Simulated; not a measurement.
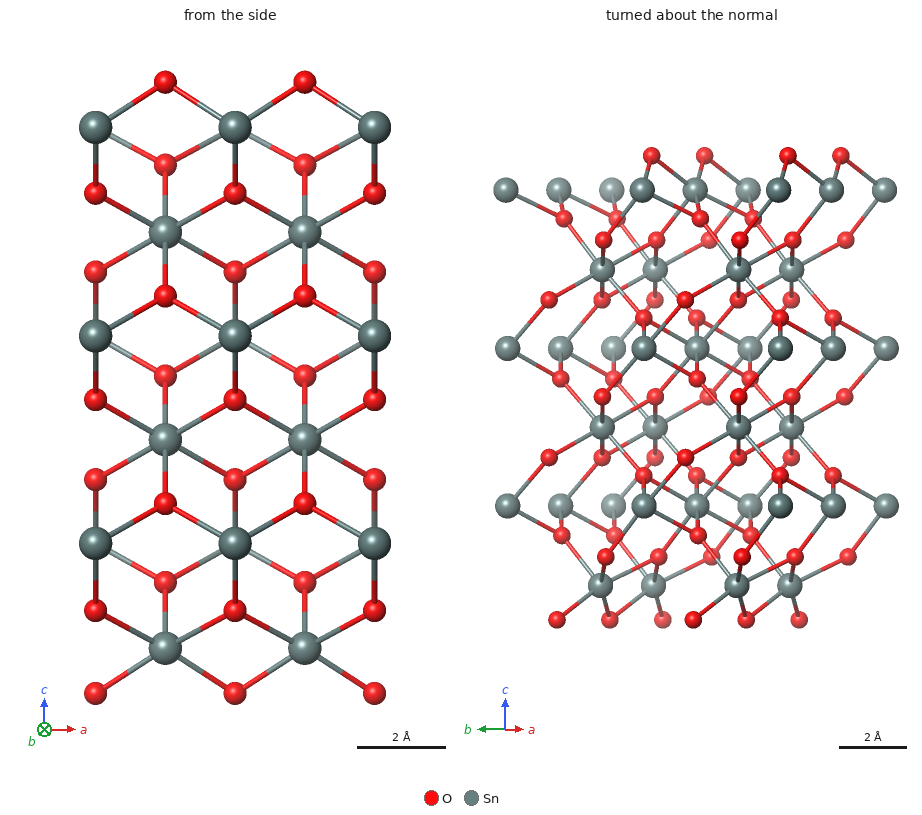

A ball-and-stick picture of a periodic slab, seen from the side and turned about the normal. The surface normal points up in side views; the vacuum is left out. 2×2 cells are drawn in the plane, with atoms at the edges repeated.

The cell holds 6 Sn, 12 O. The slab was cut from bulk SnO2 (P4_2/mnm).

Q: Which atoms form the outer planes?

A: The top face ends in O, the bottom face in O. The two faces are alike.

Q: Estimate the thickness.

A: About 14 Å from the lowest to the highest atom.

Q: Give the Miller indices of the face.

A: (0 1 0).

Results below were computed with DFT r2SCAN, scalar-relativistic, plane waves, PAW; the settings were E_cut = 500 eV, 8×6×1 k-mesh, Gaussian smearing of 0.05 eV, no spin polarisation.

Q: What band alignment to vacuum does the top face give?

A: The valence edge lies 8.44 eV below it (ionisation potential) and the conduction edge 6.35 eV (electron affinity). These are Kohn-Sham band edges, only estimates of the true removal and addition energies, and on cut faces they can belong to dangling-bond states in place of the bulk bands.

The structure comes from a structure based on an entry of the Materials Project, from which, or from its relaxed cell, a slab was cut. The atoms were relaxed in a fixed cell with the program, DFT r2SCAN, scalar-relativistic, plane waves, PAW.

The r2SCAN relaxation behind this (18 atoms in its input) took 16 min on 2 threads of Intel Xeon at 2.5 GHz (Skylake/Cascade Lake), with a peak memory of 2.2 GiB. The command was `dft run input.yaml --threads 2 --pin off --max-ram 5120MiB --backend cpu --events-out ev --progress --plain --runs-dir out`. The host was shared, and the program was a development build.
